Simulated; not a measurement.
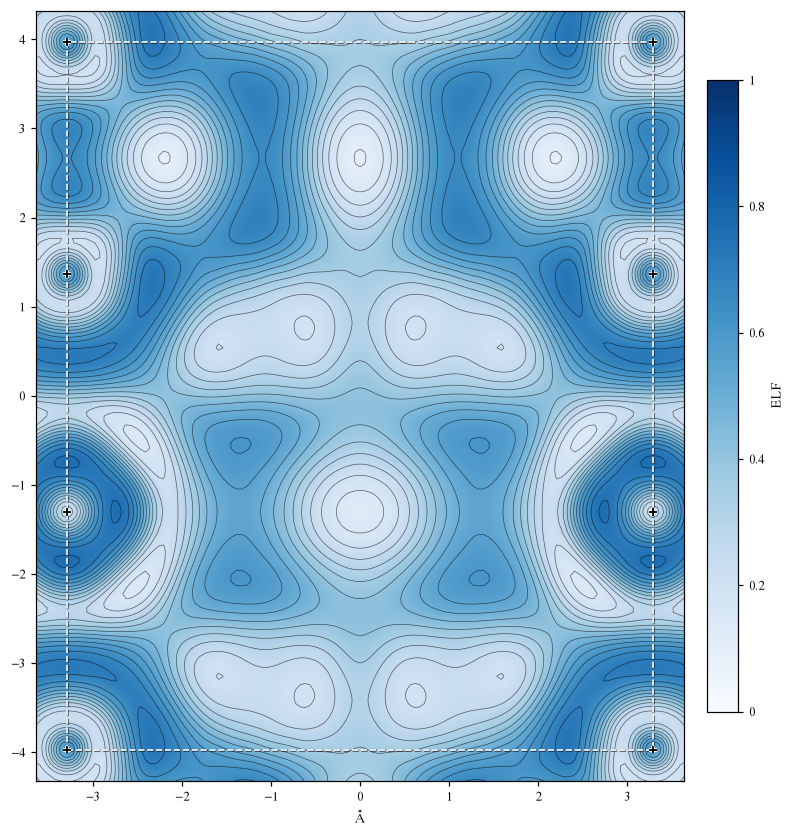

The electron localisation function on a plane through atoms (crosses mark nuclei in the plane).

Computed with an electronic-structure code, DFT r2SCAN, scalar-relativistic, plane waves, PAW.

Candidates:
A. Si2Mo, a = 4.59 Å, b = 4.59 Å, c = 6.58 Å, α = 90.00°, β = 90.00°, γ = 120.00°. Space group P6₂22; a structure from a database of computed crystals, not necessarily the ambient phase; computed without spin polarisation.
B. TaRu, a = 5.46 Å, b = 5.46 Å, c = 5.46 Å, α = 109.47°, β = 109.47°, γ = 109.47°. Space group Pm-3m; computed without spin polarisation.
C. YB6, a = 4.13 Å, b = 4.13 Å, c = 4.13 Å, α = 90.00°, β = 90.00°, γ = 90.00°. Space group Pm-3m; changed on purpose from its base cell (volume × 1.03, shape and atoms relaxed); computed pressure about −5 GPa in this cell; computed without spin polarisation.

Which candidate gave the map?

Candidate A: Si2Mo on the (110) plane of the conventional cell, which holds Si and Mo. Si–Si (2.60 Å): the ELF peaks at about 0.70 between the atoms.

Wall times: r2SCAN relaxation (7 atoms), 23 s; r2SCAN single point (2 runs, 8 to 9 atoms), 54 to 60 s each. They ran on 2 threads of Arm Neoverse V1 or Arm Neoverse V2. Each time covers all that its run computed. The hosts were shared, and the program was a development build.
